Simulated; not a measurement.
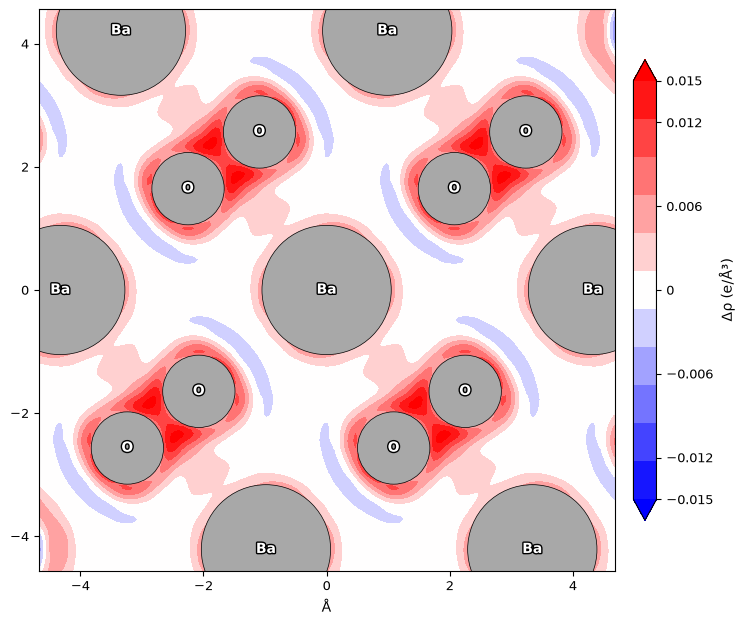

BaO2. Difference of the valence pseudo-densities of two functionals at the same geometry, on the (001) plane of the calculation cell: one of BLYP and RPBE less the other.

Both computed with an electronic-structure code (plane waves, PAW), on the same k-point mesh. Grey discs cover the atomic cores.

```
CELL_PARAMETERS angstrom
-1.90080 1.90080 3.38930
1.90080 -1.90080 3.38930
1.90080 1.90080 -3.38930
ATOMIC_POSITIONS crystal
Ba 0.00000 0.00000 0.00000
O 0.60930 0.60930 0.00000
O 0.39070 0.39070 0.00000
```

Q: Which was subtracted from which, and what does the map show?

A: It is RPBE less BLYP. Against BLYP, RPBE gives more density around O (+0.008 e/Å³ on average at 0.7 Å from the nucleus) and a change of +0.012 e/Å³ at the midpoint of O–O.

Run times: of two timed runs behind this (inputs of 3 atoms), the shorter took 2.1 s of wall time and the longer 2.3 s, on 2 threads of Arm Neoverse V2. The hosts were shared with other jobs. The program was a development build.
